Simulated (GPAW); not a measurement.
## Electronic structure of MgCN$_{2}$ in real space

The calculation's input:

```
from ase import Atoms
from ase.dft.bandgap import bandgap
from ase.io import write
from ase.units import Bohr, GPa
from gpaw import GPAW, PW
from gpaw.elf import elf_from_dft_calculation

atoms = Atoms(['Mg', 'N', 'N', 'C'],
              cell=[[1.6300445796, 0.9411066768, 4.71567618],
                    [-1.6300445796, 0.9411066768, 4.71567618],
                    [0.0, -1.8822133536, 4.71567618]],
              scaled_positions=[[0.0, 0.0, 0.0],
                                [0.58659732, 0.58659732, 0.58659732],
                                [0.41340268, 0.41340268, 0.41340268],
                                [0.5, 0.5, 0.5]],
              pbc=True)

calc = GPAW(mode=PW(800),
            xc='PBE',
            kpts={'size': (10, 10, 10), 'gamma': True},
            occupations={'name': 'fermi-dirac', 'width': 0.05},
            nbands=23,
            convergence={'density': 1e-05, 'energy': 1e-05},
            maxiter=150,
            txt='gpaw.txt')
atoms.calc = calc
energy = atoms.get_potential_energy()
forces = atoms.get_forces()
stress = atoms.get_stress()
calc.write('gs.gpw')
write('result.traj', atoms)
print(f'Energy: {energy:.6f} eV')
print('Forces (eV/A):')
print(forces.round(4))
print('Stress (GPa):', (stress / GPa).round(3))
print('Fermi level:', round(calc.get_fermi_level(), 4), 'eV')
print(f'Gap: {bandgap(calc)[0]:.4f} eV, direct: {bandgap(calc, direct=True)[0]:.4f} eV')

# fields on the real-space grid
write('density.cube', atoms, data=calc.get_pseudo_density() * Bohr**3)
write('potential.cube', atoms, data=calc.get_electrostatic_potential())
write('elf.cube', atoms, data=elf_from_dft_calculation(calc).data)
```

Run with:

```sh
OMP_NUM_THREADS=1 python run.py
```

Below, planes, directions and counts refer to the conventional cell (a = 3.26 Å, b = 3.26 Å, c = 14.15 Å, α = 90.00°, β = 90.00°, γ = 120.00°).

Space group R-3m; a structure from a database of computed crystals, not necessarily the ambient phase; not relaxed (largest force 0.4 eV/Å); computed pressure about 3 GPa in this cell.

These are results of GPAW Kohn-Sham DFT of a periodic cell, PBE, GPAW PAW data sets (gpaw-data 1.2.1) in GPAW 26.7.0, not measurements.

In a PAW calculation such maps are meaningful between the atoms, not at the nuclei.

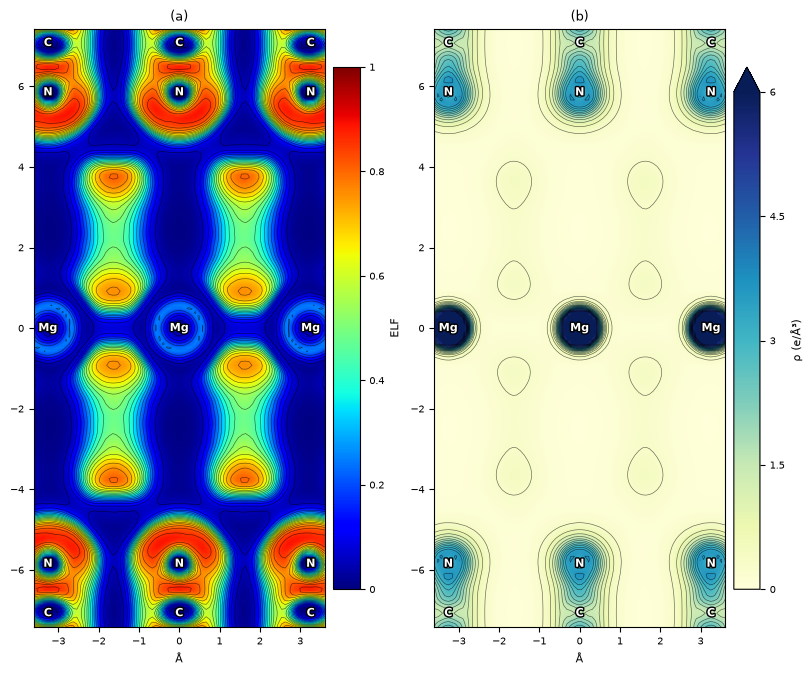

Figure 1. (a) electron localisation function; (b) valence charge density (pseudo) on the (100) plane of the conventional cell.

Question: What do the fields say about this system?

Answer: Atoms in the plane: Mg, N and C.
Atoms just off the plane (Mg, 0.9 Å away, N, 0.9 Å away and C, 0.9 Å away) can leave unmarked features too.
C–N (1.23 Å): ρ at the midpoint is about 3.1 e/Å³; the ELF peaks at about 0.90 between the atoms (inside overlapping PAW spheres, so only a guide) (a short, multiple covalent bond).
Between the atoms the lowest density in this plane is 0.02 e/Å³.

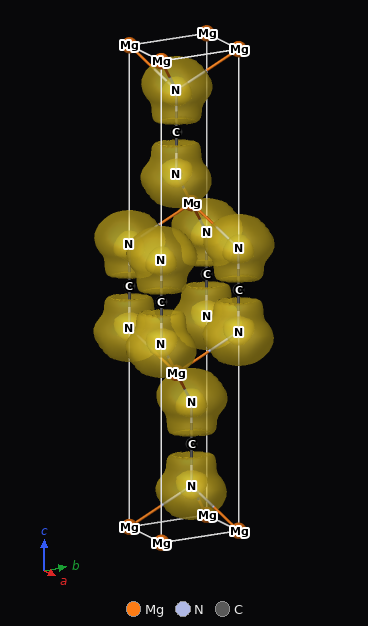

Figure 2. Isosurface of the ELF at 0.7 (yellow), seen slightly off an axis. Only the valence region is drawn (cores and ρ < 0.01 e/Å³ removed). Sticks mark near contacts.

Question: Where are the electrons localised?

Answer: The ELF exceeds this value in six regions on N in which the atom's valence shell and bonds are merged, counted in one cell of 12 atoms. Regions shared between cells count once.


C–N (1.22 Å): the ELF peaks at about 0.90 between the atoms (inside overlapping PAW spheres, so only a guide) (a short, multiple covalent bond). Mg–N (2.20 Å): the ELF peaks at about 0.90 in the valence shell of N, 0.7 Å from its nucleus, and falls to about 0.05 next to Mg; a closed-shell, largely ionic contact.

Question: Does the calculation give a band gap?

Answer: It is gapped, with a Kohn–Sham gap of 3.8 eV on the k-point mesh, an upper bound to the gap of this method.

Timing: the PBE single point behind this (4 atoms in its input) needed 3.4 min of wall time on one thread of Arm Neoverse V2. The host was shared with other jobs.
